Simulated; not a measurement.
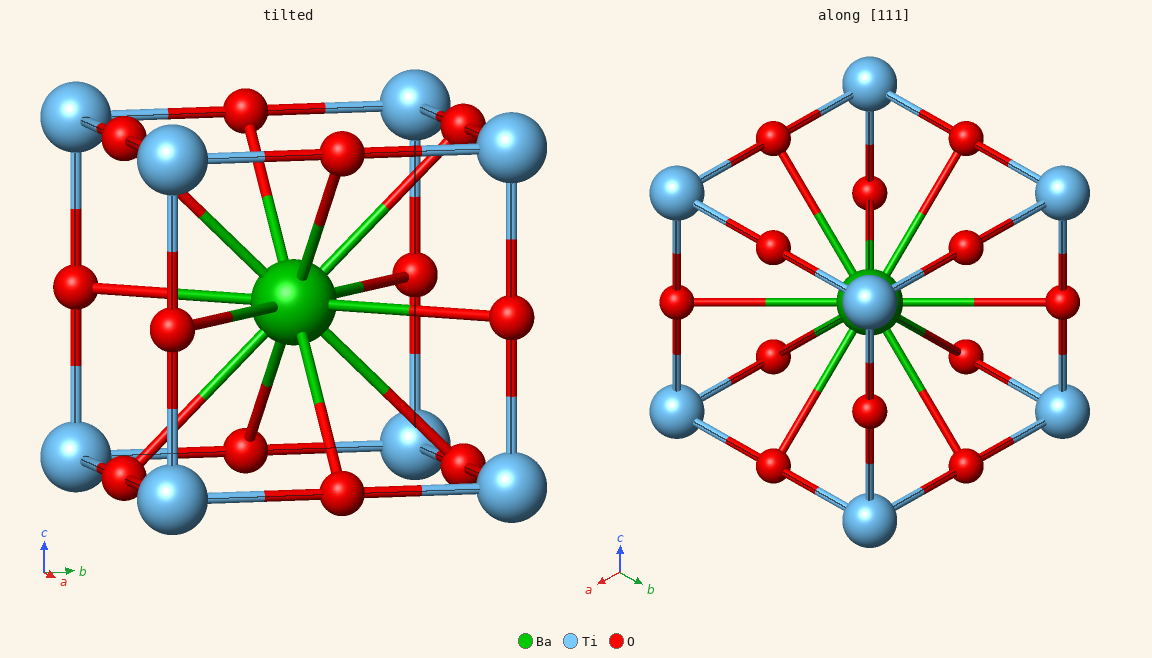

A ball-and-stick rendering, viewed slightly off an axis and along [111]. Thin lines show the conventional unit cell, with boundary atoms drawn in all their periodic places. Cell: a = 4.128 Å, b = 4.128 Å, c = 4.007 Å, α = 90.00°, β = 90.00°, γ = 90.00°.

Explain the picture.

The stoichiometry is BaTiO₃. The atoms follow space group P4/mmm (No. 123); the Bravais lattice is primitive tetragonal. The cell comprises 1 formula unit: 1 Ba, 1 Ti, 3 O. The coordination shell of Ba holds twelve O in a cuboctahedral arrangement at about 2.9 Å. Ti sits among six O in an octahedral arrangement at about 2.0 to 2.1 Å. Each O has four Ba and two Ti in a distorted octahedral arrangement (about 2.9 Å to Ba, 2.0 to 2.1 Å to Ti). The bonds build a three-dimensional framework.

Origin of the cell: a structure as deposited in the Crystallography Open Database. The cell was then strained or its atoms displaced on purpose. It went into a calculation with the program.

At this level of theory the cell isn't at rest (stretched, at -7 GPa), so its distances can differ from those at equilibrium, the more so the softer the solid.

Run time: the run behind this (5 atoms in its input) took 3.4 s (wall time) on 2 threads of Intel Xeon 6975P-C (Granite Rapids), with a peak memory of 0.57 GiB. Launch command: `dft run input.yaml --threads 2 --pin off --max-ram 6144MiB --backend cpu --events-out ev --progress --plain --runs-dir out`. The host was shared with other jobs. The program was a development build.
